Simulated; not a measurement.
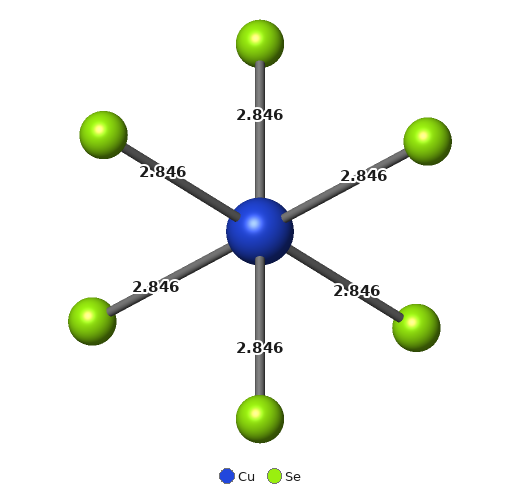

The surroundings of site Cu2 (at 0.500, 0.000, 0.000) in Cu₂Se in space group F-43m, with bond lengths in Å.

Source of the atomic positions: coordinates from a relaxation with the program, DFT, PBEsol, plane waves, PAW.

```
CELL_PARAMETERS angstrom
5.69173 0.00000 0.00000
0.00000 5.69173 0.00000
0.00000 0.00000 5.69173
ATOMIC_POSITIONS crystal
Cu 0.25000 0.25000 0.75000
Cu 0.50000 0.00000 0.00000
Se 0.00000 0.00000 0.00000
Cu 0.25000 0.75000 0.25000
Cu 0.50000 0.50000 0.50000
Se 0.00000 0.50000 0.50000
Cu 0.75000 0.25000 0.25000
Cu 0.00000 0.00000 0.50000
Se 0.50000 0.00000 0.50000
Cu 0.75000 0.75000 0.75000
Cu 0.00000 0.50000 0.00000
Se 0.50000 0.50000 0.00000
```

Bond valence s = exp((R0 − d)/b), R0 fitted to published crystal structures with b = 0.37 Å; R0 in Å: Cu+–Se 1.987.

Calculate the bond-valence sum of Cu2 from the bonds drawn.

Answer. 6 × 0.098 = 0.59 v.u., against a formal valence of 1: underbonded (bonds long for this ion) by 0.41.

And over the whole structure?

Answer.
| site | x, y, z | formal valence | bond-valence sum | difference |
| --- | --- | --- | --- | --- |
| Cu1 | 0.250, 0.250, 0.750 | +1 | 1.11 | 0.11 |
| Cu2 | 0.500, 0.000, 0.000 | +1 | 0.59 | -0.41 |
| Se1 | 0.000, 0.000, 0.000 | −2 | 1.70 | -0.30 |

These sums include all anions within 5 Å. The global instability index (root mean square of the differences over all atoms) is 0.30 v.u.: above 0.2, which by the usual rule of thumb marks a strained structure, or a parameter that doesn't suit the bond.

Run time: the PBEsol relaxation behind this (3 atoms in its input) needed 10 s on 2 threads of Arm Neoverse V1. Command: `dft run input.yaml --threads 2 --pin off --max-ram 2211MiB --backend cpu --events-out ev --progress --plain --runs-dir out`. The host was shared with other jobs. The program was a development build.
